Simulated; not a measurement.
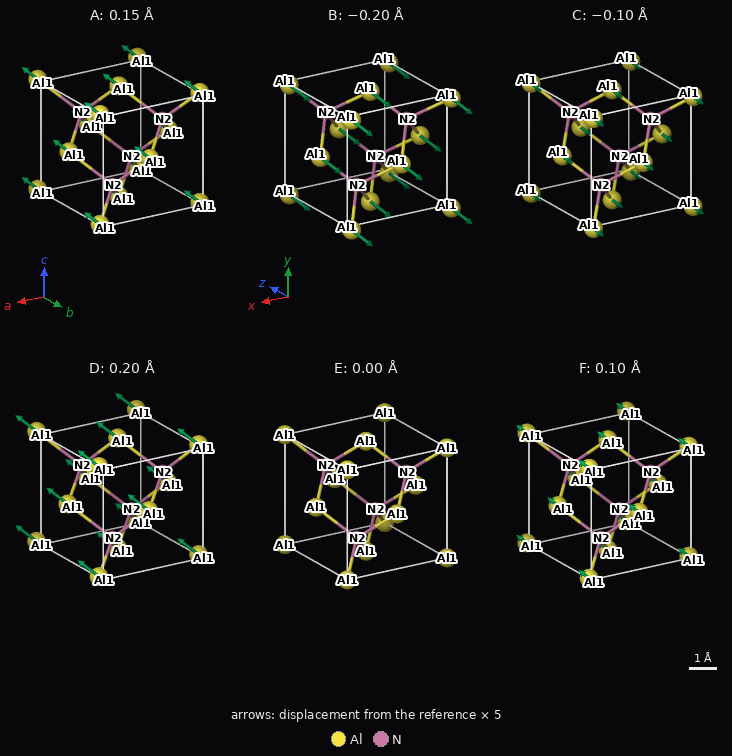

Solid AlN (F-43m): the whole Al sublattice is shifted rigidly, along Cartesian [1 1 1], all else fixed. Style: ball-and-stick. Shown: the conventional cell (4 times the calculation's cell), from a free direction. Green arrows: displacements from the reference. Lengths and directions refer to the drawn axes.

All numbers below come from DFT PBE, scalar-relativistic, plane waves, PAW. Settings: plane-wave cutoff 420 eV; k-point mesh 10 × 10 × 10; occupations gaussian; smearing width 0.05 eV; no spin polarisation. Energies (free energies at the smearing named) are counted from the cell as listed in its source, which wasn't relaxed.

Question: Rank the frames from lowest to highest energy.

Answer: Lowest first: E (the displacement 0.00 Å, 0 meV/cell), F (the displacement 0.10 Å, 62 meV/cell), C (the displacement −0.10 Å, 86 meV/cell), A (the displacement 0.15 Å, 129 meV/cell), D (the displacement 0.20 Å, 212 meV/cell), B (the displacement −0.20 Å, 406 meV/cell). Over the whole scan: of the computed points the lowest is at the displacement 0.00 Å, 0 meV/cell. At the ends of the scan the energy is 406 meV/cell (−0.20 Å) and 212 meV/cell (0.20 Å). A fit over the points gives a curvature at zero of about 15 eV/Å² per cell. The well is lopsided: at ±0.200 Å the energy is 1.9 times higher on the negative side. At the highest point the shortest interatomic distance is 1.69 Å, against 1.89 Å in the reference. The distortion takes the space group from F-43m to R3m.

Run times: 10 of the runs behind this (PBE single point; inputs of 2 atoms) took 0.73 to 1.8 s of wall time each (median 1.7 s), on one thread of Intel Xeon 6975P-C (Granite Rapids), where recorded. Some hosts were shared, so the times are rough. The program was a development build.
